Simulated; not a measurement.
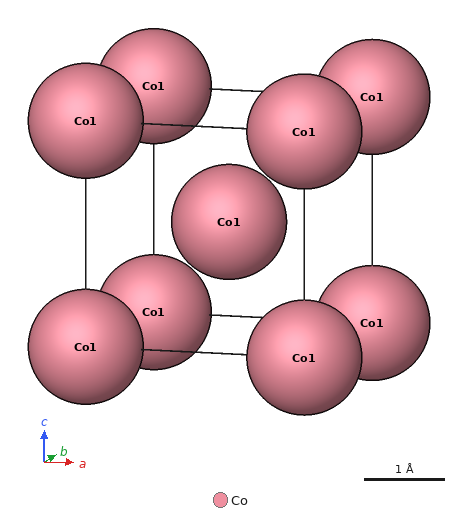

This is a symmetric starting cell of Co (made from another compound by putting Co in place of Ti). Style: spheres-only. Shown: the conventional cell (2 times the calculation's cell), slightly off an axis. Lengths and directions refer to the drawn axes.

These are results of DFT PBEsol, scalar-relativistic, plane waves, PAW, not measurements. Set-up: plane-wave cutoff 420 eV; k-point mesh 20 × 20 × 20; occupations gaussian; smearing width 0.1 eV; collinear spin.

Change: All lengths are scaled by +0.6 % (volume +1.9 %), the atoms keeping their fractional coordinates. No relaxation follows. The starting cell wasn't computed here and needn't be at equilibrium, so the pressure needn't be due to the change alone.

Q: Predict the response.

A: The pressure is −21.2 GPa (not all of it need come from the change, since the unchanged cell can be under pressure at this level too). All forces vanish by symmetry. Among the bonded contacts that change: Co–Co 2.480 → 2.495 Å. The space group stays Im-3m (No. 229).

Timing: the PBEsol single point behind this took 8.9 s on one thread (processor not recorded). The program was a development build.
